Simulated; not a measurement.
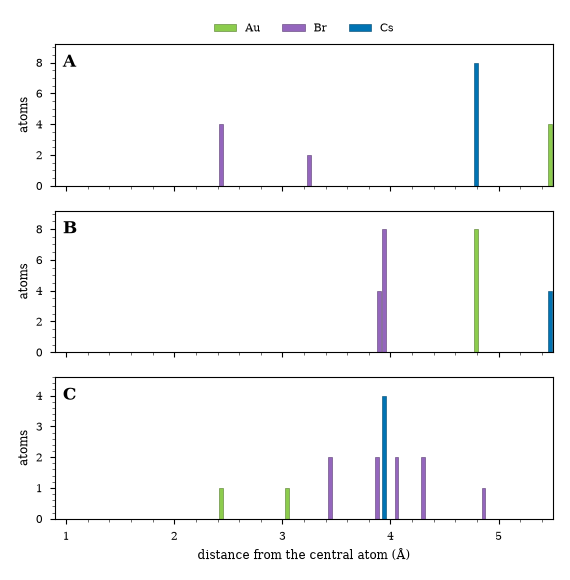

Neighbour shells computed from the structure of CsAuBr3: each bar gives the number of atoms of one element at one distance (within 0.03 Å) from a central atom. It is based on a calculation's input based on an entry of the Crystallography Open Database (the cell may be rescaled by a few per cent).

```
a = 7.740 Å, b = 7.740 Å, c = 11.281 Å, α = 90.00°, β = 90.00°, γ = 90.00°
Au1  0.0000  0.0000  0.0000
Au2  0.5000  0.5000  0.0000
Br3  0.2220  0.2220  0.0000
Br4  0.7780  0.2220  0.0000
Br5  0.7780  0.7780  0.0000
Br6  0.2220  0.7780  0.0000
Br7  0.0000  0.0000  0.7122
Br8  0.5000  0.5000  0.7878
Cs9  0.5000  0.0000  0.7500
Cs10  0.0000  0.5000  0.7500
Au11  0.5000  0.5000  0.5000
Au12  0.0000  0.0000  0.5000
Br13  0.7220  0.7220  0.5000
Br14  0.2780  0.7220  0.5000
Br15  0.2780  0.2780  0.5000
Br16  0.7220  0.2780  0.5000
Br17  0.5000  0.5000  0.2122
Br18  0.0000  0.0000  0.2878
Cs19  0.0000  0.5000  0.2500
Cs20  0.5000  0.0000  0.2500
```

### Which atom of the list is the centre of each panel?

panel A: Au1 (or an equivalent site: Au11); panel B: Cs9 (or an equivalent site: Cs10, Cs19, Cs20); panel C: Br3 (or an equivalent site: Br4, Br5, Br6, Br13, Br14, Br15, Br16).

### List the closest shells (up to six) of each central atom.

Panel A: 4 Br at 2.43 Å, 2 Br at 3.25 Å, 8 Cs at 4.79 Å, 4 Au at 5.47 Å
Panel B: 4 Br at 3.89 Å, 8 Br at 3.94 Å, 8 Au at 4.79 Å, 4 Cs at 5.47 Å
Panel C: 1 Au at 2.43 Å, 1 Au at 3.04 Å, 2 Br at 3.44 Å, 2 Br at 3.87 Å, 4 Cs at 3.94 Å, 2 Br at 4.06 Å

Timing: the calculation behind this (10 atoms in its input) took 3.4 min of wall time on 2 threads of Arm Neoverse V2, with a peak memory of 0.8 GiB. Launch command: `dft run input.yaml --threads 2 --pin off --max-ram 2560MiB --backend cpu --events-out ev --progress --plain --runs-dir out`. The host was shared, so the time is rough. The program was a development build.
